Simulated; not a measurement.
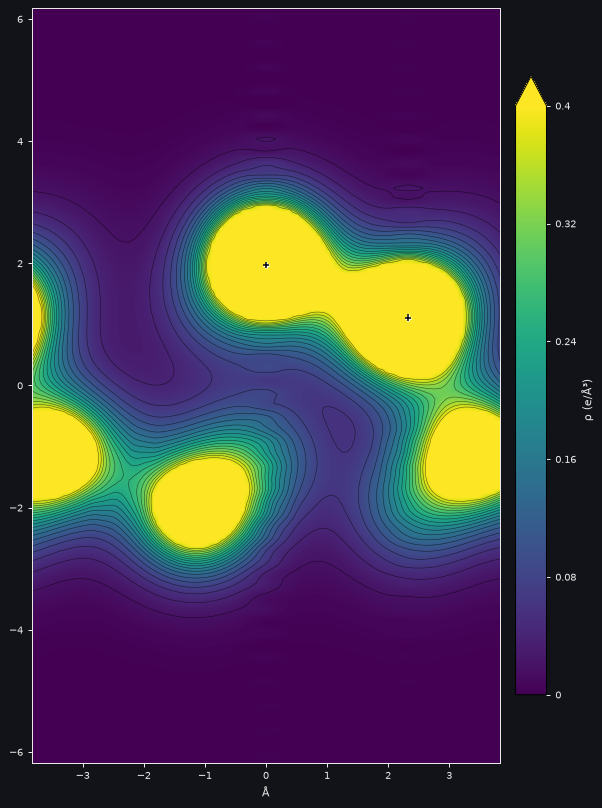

The valence electron density on a plane through atoms (crosses mark nuclei in the plane).

These are results of DFT PBE+D3(BJ), scalar-relativistic, plane waves, PAW, not measurements.

Candidates:
A. InP, a = 4.16 Å, b = 4.16 Å, c = 6.83 Å, α = 90.00°, β = 90.00°, γ = 120.00°. Space group P6₃mc; a cell that goes back to a database of computed crystals (as listed there, or changed since), not necessarily the ambient phase; PAW files of the earlier set (soft_1).
B. Ta2N (slab), a = 3.07 Å, b = 3.07 Å, c = 22.21 Å, α = 90.00°, β = 90.00°, γ = 120.00°. A point of a scan over the structure, not its minimum; not relaxed (largest force 1.3 eV/Å); PAW files of the earlier set (soft_1).
C. Ge (slab), a = 4.02 Å, b = 4.02 Å, c = 18.87 Å, α = 90.00°, β = 90.00°, γ = 120.00°. A point of a scan over the structure, not its minimum; PAW files of the earlier set (soft_1).

Which candidate gave the map?

Candidate C: Ge on the (110) plane of the calculation cell, a cut from vacuum to vacuum, which holds Ge. Ge–Ge (2.48 Å): the density is about 0.47 e/Å³ at the midpoint.

Wall-clock times: PBE+D3(BJ) cell relaxation (4 atoms), 30 s; PBE+D3(BJ) single point (6 atoms), 63 s; PBE+D3(BJ) relaxation (4 atoms), 3.9 min. They ran on one thread of Arm Neoverse V2. Each time covers all that its run computed. The hosts were shared with other jobs. The program was a development build.
